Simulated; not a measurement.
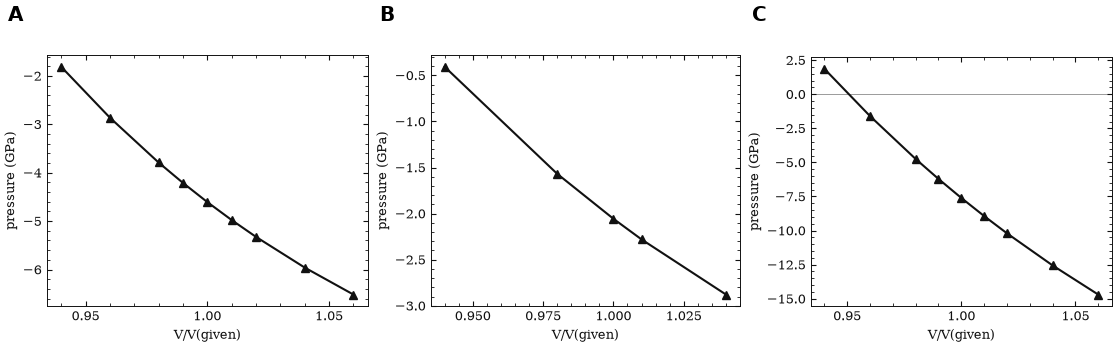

Each panel shows the pressure against V/V(given) for one of these solids: MgB₂, P6/mmm (No. 191), 9.7 Å³/atom; NaF, Fm-3m (No. 225), 12.5 Å³/atom; SrCd, Pm-3m (No. 221), 32.1 Å³/atom.

Method: periodic Kohn-Sham DFT of a crystal at fixed atoms, scaled to the stated factor times the given cell; pressure positive in compression. Level: LDA.

### Match the panels to the solids.

A is NaF (pressure from −6.516 GPa to −1.812 GPa); B is SrCd (pressure from −2.878 GPa to −0.407 GPa); C is MgB₂ (pressure from −14.7 GPa to 1.9 GPa).

For MgB₂, limits of the calculation: no gap: field gradients move with the k mesh; the atomic fractions, and in a volume scan the shape, are frozen while scaling, which makes layered, chain and framework solids too stiff.

For NaF, limits of the calculation: the volumes run don't bracket the minimum of the energy, so any equilibrium value is extrapolated.

For SrCd, limits of the calculation: the volumes run don't bracket the minimum of the energy, so any equilibrium value is extrapolated.

Time and hardware: 23 timed runs behind this (inputs of 2 to 3 atoms) took 2.9 to 21 s of wall time each (median 5.4 s), on one thread of Arm Neoverse N1 or Intel Xeon Platinum 8488C (Sapphire Rapids). The hosts were shared, and the program was a development build.
